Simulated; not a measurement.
**Run report: ZrTi₁₄, nudged elastic band (part 3 of 3)**

Continued. System: ZrTi₁₄ (defect cell, 15 atoms in the cell). Method: DFT PBE, scalar-relativistic, plane waves, PAW, no spin polarisation; cutoff 420 eV, 4×4×4 k-mesh, Gaussian smearing of 0.1 eV. The structure derives from an entry of the Crystallography Open Database. It belongs to a series of runs on one base structure; here: climbing-image band for the jump of Zr by 2.56 A.

Geometry of the input (Å; fractional positions):
```
-4.1120  -4.1120  -4.1120
-4.1120  4.1120  4.1120
4.1120  4.1120  -4.1120
Zr 0.7352  -0.0000  0.2648
Ti 0.2410  -0.0000  0.7590
Ti 0.7572  0.5102  0.7530
Ti 0.7551  0.2578  0.0046
Ti 0.4909  0.2611  0.2340
Ti 0.2532  0.2578  0.5027
Ti 0.0271  0.2611  0.7701
Ti -0.0071  0.0000  0.0071
Ti 0.7660  0.7389  0.5091
Ti 0.4973  0.7422  0.7468
Ti 0.5067  0.5016  -0.0051
Ti 0.2470  0.4898  0.2428
Ti 0.0051  0.4984  0.4933
Ti 0.2299  0.7389  -0.0271
Ti -0.0046  0.7422  0.2449
```

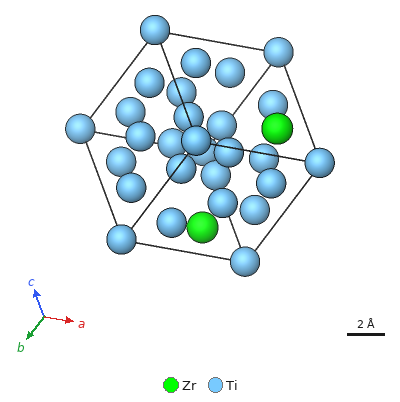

The input geometry (spheres-only view of the cell of the calculation, seen at an oblique angle). An atom can appear more than once, as a periodic image.

Output, continued:
```
  k-point 1: bands = ["-44.0238", "-44.0180", "-43.9866", "-43.9698", "-43.9491", "-43.9465", "-43.9399", "-43.9266", "-43.9182", "-43.9075", "-43.8931", "-43.8869", "-43.8638", "-43.8587", "-36.0099", "-20.5719", "-20.5547", "-20.5519", "-20.5373", "-20.5166", "-20.5047", "-20.4807", "-20.4745", "-20.4513", "-20.4401", "-20.4063", "-20.3983", "-20.3144", "-20.3070", "-20.2816", "-20.2667", "-20.2356", "-20.2274", "-20.2204", "-20.2119", "-20.1947", "-20.1809", "-20.1795", "-20.1427", "-20.1317", "-20.1196", "-20.1060", "-20.1006", "-20.0872", "-20.0777", "-20.0690", "-20.0505", "-20.0397", "-20.0352", "-20.0176", "-20.0036", "-19.9775", "-19.9623", "-19.9453", "-19.9435", "-19.9159", "-19.9034", "-14.0675", "-14.0641", "-14.0219", "8.1149", "8.2100", "9.0847", "9.2249", "10.3529", "10.3861", "10.5348", "10.6475", "10.6775", "10.7740", "10.8523", "10.9609", "11.0920", "11.1394", "11.1829", "11.2760", "11.4588", "11.5513", "11.6336", "11.6977", "11.7569", "11.8538", "11.9044", "12.0041", "12.0536", "12.1197", "12.2137", "12.3526", "12.4745", "12.5230", "12.6050", "12.7206", "12.8445", "12.8661", "12.9328", "12.9891", "13.0959", "13.1630", "13.2743", "13.3218", "13.4304", "13.5279", "13.6533", "13.6749", "13.7123", "13.7811", "13.9088", "13.9905"]
  k-point 2: bands = ["-44.0483", "-43.9908", "-43.9771", "-43.9658", "-43.9574", "-43.9436", "-43.9385", "-43.9310", "-43.9182", "-43.9159", "-43.8924", "-43.8854", "-43.8720", "-43.8521", "-36.0099", "-20.5886", "-20.5507", "-20.5495", "-20.5118", "-20.5059", "-20.4941", "-20.4716", "-20.4675", "-20.4582", "-20.4231", "-20.4193", "-20.3891", "-20.3497", "-20.3023", "-20.2979", "-20.2826", "-20.2511", "-20.2490", "-20.2129", "-20.2029", "-20.2027", "-20.1942", "-20.1740", "-20.1412", "-20.1227", "-20.1202", "-20.1068", "-20.0987", "-20.0829", "-20.0804", "-20.0633", "-20.0465", "-20.0463", "-20.0384", "-20.0182", "-20.0161", "-19.9676", "-19.9555", "-19.9427", "-19.9242", "-19.9228", "-19.8939", "-14.0675", "-14.0640", "-14.0218", "7.2616", "9.2950", "9.3481", "9.5523", "10.3884", "10.4045", "10.4474", "10.6019", "10.6323", "10.6974", "10.8509", "10.9179", "10.9349", "11.0469", "11.0703", "11.1964", "11.3448", "11.5615", "11.6375", "11.7496", "11.8188", "11.8779", "11.9662", "12.0395", "12.1285", "12.1393", "12.1520", "12.2594", "12.3922", "12.5524", "12.6055", "12.6714", "12.7121", "12.7793", "12.8325", "12.9628", "13.0103", "13.1827", "13.2157", "13.4010", "13.4356", "13.4972", "13.6039", "13.6189", "13.8391", "13.8468", "14.0051", "14.1321"]
  k-point 31: bands = ["-44.0483", "-43.9908", "-43.9771", "-43.9658", "-43.9574", "-43.9436", "-43.9385", "-43.9310", "-43.9182", "-43.9159", "-43.8924", "-43.8854", "-43.8720", "-43.8521", "-36.0099", "-20.5886", "-20.5507", "-20.5495", "-20.5118", "-20.5059", "-20.4941", "-20.4716", "-20.4675", "-20.4582", "-20.4231", "-20.4193", "-20.3891", "-20.3497", "-20.3023", "-20.2979", "-20.2826", "-20.2511", "-20.2490", "-20.2129", "-20.2029", "-20.2027", "-20.1942", "-20.1740", "-20.1412", "-20.1227", "-20.1202", "-20.1068", "-20.0987", "-20.0829", "-20.0804", "-20.0633", "-20.0465", "-20.0463", "-20.0384", "-20.0182", "-20.0161", "-19.9676", "-19.9555", "-19.9427", "-19.9242", "-19.9228", "-19.8939", "-14.0675", "-14.0640", "-14.0218", "7.2616", "9.2950", "9.3481", "9.5523", "10.3884", "10.4045", "10.4474", "10.6019", "10.6323", "10.6974", "10.8509", "10.9179", "10.9349", "11.0469", "11.0703", "11.1964", "11.3448", "11.5615", "11.6375", "11.7496", "11.8188", "11.8779", "11.9662", "12.0395", "12.1285", "12.1393", "12.1520", "12.2594", "12.3922", "12.5524", "12.6055", "12.6714", "12.7121", "12.7793", "12.8325", "12.9628", "13.0103", "13.1827", "13.2157", "13.4010", "13.4356", "13.4972", "13.6039", "13.6189", "13.8391", "13.8468", "14.0051", "14.1321"]
this run last wrote the band of iteration 9 to [file]; this run last wrote the band within `neb.f_tol` of iteration 8 to [file]
--- NEB band (5 images, 9 band iterations, 212 SCF iterations) ---
  forward barrier  = 0.107450 eV
  backward barrier = 0.107450 eV
  lagrangian_above_aufbau_ev (what the smearing adds, to first order; not taken off the barriers): saddle image -0.066412 eV, end points -0.057734 and -0.057733 eV
  climbing image's point = of an order that was not read
  energies are F+E_penalty+E_count in eV, relative to image 0
  image     s (Å)  Δ vs image 0  max|band force component| (eV/Å)
      0    0.0000      0.000000                                 —
      1    0.7976      0.034012                          4.079e-2
  *   2    1.6093      0.107450                          1.666e-2
      3    2.4209      0.034011                          4.080e-2
      4    3.2185      0.000000                                 —
  climbing-image geometry (image 2):
  cell:  # Å, volume = 278.1188 Å³
    - [-4.1120350457, -4.1120350457, -4.1120350457]
    - [-4.1120350457, 4.1120350457, 4.1120350457]
    - [4.1120350457, 4.1120350457, -4.1120350457]
  atoms:
    - { symbol: Zr, position: [0.6249998991938455, 3.68092092917216e-9, 0.3750000635995886] }
    - { symbol: Ti, position: [0.29237814631390735, 2.489239225855755e-8, 0.7076218388856603] }
    - { symbol: Ti, position: [0.7365979956897845, 0.48491242411749813, 0.7483143838929684] }
    - { symbol: Ti, position: [0.7536502065963409, 0.2573003142569056, 0.0036501392525621623] }
    - { symbol: Ti, position: [0.4512723620845804, 0.2501305000759824, 0.20127244443946823] }
    - { symbol: Ti, position: [0.2536502920025805, 0.2573004061748273, 0.5036502216579996] }
    - { symbol: Ti, position: [0.04885801644786167, 0.2501305833489974, 0.7988580138157446] }
    - { symbol: Ti, position: [-0.04237808609096159, -2.9017793647112544e-8, 0.042378239522703295] }
    - { symbol: Ti, position: [0.7987276177587865, 0.7498694791621523, 0.5487274739470254] }
    - { symbol: Ti, position: [0.4963498358700692, 0.7426996556090754, 0.7463498012214965] }
    - { symbol: Ti, position: [0.5134020097433623, 0.5150876165249662, 0.0016856225293763153] }
    - { symbol: Ti, position: [0.25168554808562627, 0.515087675694136, 0.2634019792398507] }
    - { symbol: Ti, position: [-0.0016855793338442825, 0.4849123077938972, 0.4865979951441595] }
    - { symbol: Ti, position: [0.2011419664440649, 0.7498694591955246, -0.048858058169886615] }
    - { symbol: Ti, position: [-0.003650230806002741, 0.7426995784905186, 0.24634984102128404] }
```

The last band as extended XYZ (Å, eV, eV/Å):
```
15
Lattice="-4.1120 -4.1120 -4.1120 -4.1120 4.1120 4.1120 4.1120 4.1120 -4.1120" Properties=species:S:1:pos:R:3:forces:R:3 image=0 energy=-39176.38566
Zr   -1.9344   -1.9344   -4.1120    0.0022   0.0022   0.0000
Ti    2.1302    2.1302   -4.1120   -0.0018  -0.0018   0.0000
Ti   -2.1153    2.0809   -4.1120   -0.0011   0.0016   0.0000
Ti   -4.1458   -2.0259   -2.0639    0.0018  -0.0033  -0.0031
Ti   -2.1303    0.0168   -1.9073    0.0004   0.0000  -0.0018
Ti   -0.0338    2.0862   -2.0482    0.0018  -0.0033   0.0031
Ti    1.9817    4.1288   -2.2047    0.0004   0.0000   0.0018
Ti    0.0585    0.0585    0.0000    0.0010   0.0010   0.0000
Ti   -4.0953    1.9817   -2.2047    0.0000   0.0004   0.0018
Ti   -2.0259    4.0783   -2.0639   -0.0033   0.0018  -0.0031
Ti   -4.1674   -0.0423    0.0000   -0.0045   0.0048   0.0000
Ti   -2.0311    1.9967    0.0000    0.0016  -0.0011   0.0000
Ti   -0.0423    4.0567    0.0000    0.0048  -0.0045   0.0000
Ti   -4.0953    1.9817    2.2047    0.0000   0.0004  -0.0018
Ti   -2.0259    4.0783    2.0639   -0.0033   0.0018   0.0031
15
Lattice="-4.1120 -4.1120 -4.1120 -4.1120 4.1120 4.1120 4.1120 4.1120 -4.1120" Properties=species:S:1:pos:R:3:forces:R:3 image=1 energy=-39176.35165
Zr   -1.5250   -1.5250   -4.1120   -0.0442  -0.0442   0.0000
Ti    1.9226    1.9226   -4.1120    0.0201   0.0201   0.0000
Ti   -2.0088    1.9992   -4.1120    0.0087   0.0120   0.0000
Ti   -4.1049   -2.0227   -2.1325    0.0026   0.0015  -0.0124
Ti   -2.1070    0.0115   -1.7281   -0.0079   0.0142  -0.0022
Ti    0.0071    2.0893   -1.9796    0.0026   0.0015   0.0125
Ti    2.0050    4.1236   -2.3839   -0.0079   0.0142   0.0022
Ti    0.2186    0.2186    0.0000   -0.0261  -0.0261   0.0000
Ti   -4.1005    2.0050   -2.3839    0.0142  -0.0079   0.0022
Ti   -2.0227    4.1192   -2.1325    0.0015   0.0026  -0.0124
Ti   -4.2063   -0.0004    0.0000   -0.0013   0.0100   0.0000
Ti   -2.1129    2.1032    0.0000    0.0120   0.0088   0.0000
Ti   -0.0004    4.0178    0.0000    0.0100  -0.0013   0.0000
Ti   -4.1005    2.0050    2.3839    0.0142  -0.0079  -0.0022
Ti   -2.0227    4.1192    2.1325    0.0015   0.0026   0.0125
15
Lattice="-4.1120 -4.1120 -4.1120 -4.1120 4.1120 4.1120 4.1120 4.1120 -4.1120" Properties=species:S:1:pos:R:3:forces:R:3 image=2 energy=-39176.27821
Zr   -1.0280   -1.0280   -4.1120    0.0000   0.0000   0.0000
Ti    1.7075    1.7075   -4.1120    0.0048   0.0048   0.0000
Ti   -1.9458    2.0422   -4.1120   -0.0167  -0.0040   0.0000
Ti   -4.1421   -2.0260   -2.0560    0.0042  -0.0042   0.0000
Ti   -2.0566    0.0005   -1.6547    0.0108  -0.0108   0.0064
Ti   -0.0300    2.0860   -2.0560    0.0042  -0.0042   0.0000
Ti    2.0555    4.1126   -2.4573    0.0108  -0.0108  -0.0064
Ti    0.3485    0.3485    0.0000   -0.0048  -0.0048   0.0000
Ti   -4.1115    2.0555   -2.4573   -0.0108   0.0108  -0.0064
Ti   -2.0260    4.0820   -2.0560   -0.0042   0.0042   0.0000
Ti   -4.2223    0.0139    0.0000    0.0167   0.0040   0.0000
Ti   -2.0699    2.1662    0.0000   -0.0040  -0.0167   0.0000
Ti    0.0139    4.0018    0.0000    0.0040   0.0167   0.0000
Ti   -4.1115    2.0555    2.4573   -0.0108   0.0108   0.0064
Ti   -2.0260    4.0820    2.0560   -0.0042   0.0042   0.0000
15
Lattice="-4.1120 -4.1120 -4.1120 -4.1120 4.1120 4.1120 4.1120 4.1120 -4.1120" Properties=species:S:1:pos:R:3:forces:R:3 image=3 energy=-39176.35165
Zr   -0.5310   -0.5310   -4.1120    0.0442   0.0442   0.0000
Ti    1.8374    1.8374   -4.1120    0.0261   0.0261   0.0000
Ti   -1.9618    2.0564   -4.1120    0.0013  -0.0100   0.0000
Ti   -4.1454   -2.0632   -1.9796   -0.0015  -0.0026   0.0124
Ti   -2.0675    0.0510   -1.7281   -0.0142   0.0079  -0.0022
Ti   -0.0333    2.0489   -2.1325   -0.0015  -0.0026  -0.0124
Ti    2.0445    4.1630   -2.3839   -0.0142   0.0079   0.0022
Ti    0.1334    0.1334    0.0000   -0.0201  -0.0201   0.0000
Ti   -4.0611    2.0445   -2.3839    0.0079  -0.0142   0.0022
Ti   -2.0632    4.0787   -1.9796   -0.0026  -0.0015   0.0124
Ti   -4.1592    0.0568    0.0000   -0.0088  -0.0120   0.0000
Ti   -2.0557    2.1502    0.0000   -0.0100   0.0013   0.0000
Ti    0.0568    4.0649    0.0000   -0.0120  -0.0087   0.0000
Ti   -4.0611    2.0445    2.3839    0.0079  -0.0142  -0.0022
Ti   -2.0632    4.0787    1.9796   -0.0026  -0.0015  -0.0124
15
Lattice="-4.1120 -4.1120 -4.1120 -4.1120 4.1120 4.1120 4.1120 4.1120 -4.1120" Properties=species:S:1:pos:R:3:forces:R:3 image=4 energy=-39176.38566
Zr   -0.1217   -0.1217   -4.1120   -0.0022  -0.0022   0.0000
Ti    1.9975    1.9975   -4.1120   -0.0010  -0.0010   0.0000
Ti   -2.0006    2.0984   -4.1120    0.0045  -0.0048   0.0000
Ti   -4.1422   -2.0223   -2.0482    0.0033  -0.0018   0.0031
Ti   -2.0728    0.0743   -1.9073    0.0000  -0.0004  -0.0018
Ti   -0.0301    2.0898   -2.0639    0.0033  -0.0018  -0.0031
Ti    2.0392    4.1863   -2.2047    0.0000  -0.0004   0.0018
Ti   -0.0742   -0.0742    0.0000    0.0018   0.0018   0.0000
Ti   -4.0378    2.0392   -2.2047   -0.0004   0.0000   0.0018
Ti   -2.0223    4.0819   -2.0482   -0.0018   0.0033   0.0031
Ti   -4.0528   -0.0249    0.0000    0.0011  -0.0016   0.0000
Ti   -2.0137    2.1114    0.0000   -0.0048   0.0045   0.0000
Ti   -0.0249    4.1713    0.0000   -0.0016   0.0011   0.0000
Ti   -4.0378    2.0392    2.2047   -0.0004   0.0000  -0.0018
Ti   -2.0223    4.0819    2.0482   -0.0018   0.0033  -0.0031
```

Run time: a run of the PBE path search behind this (15 atoms in its input) took 10 min on 4 threads of Intel Xeon Platinum 8488C (Sapphire Rapids), with a peak memory of 2.8 GiB. Launch command: `dft run input.yaml --threads 4 --pin off --max-ram 8192MiB --backend cpu --events-out ev --progress --plain --runs-dir out`. The host was shared, and the program was a development build.
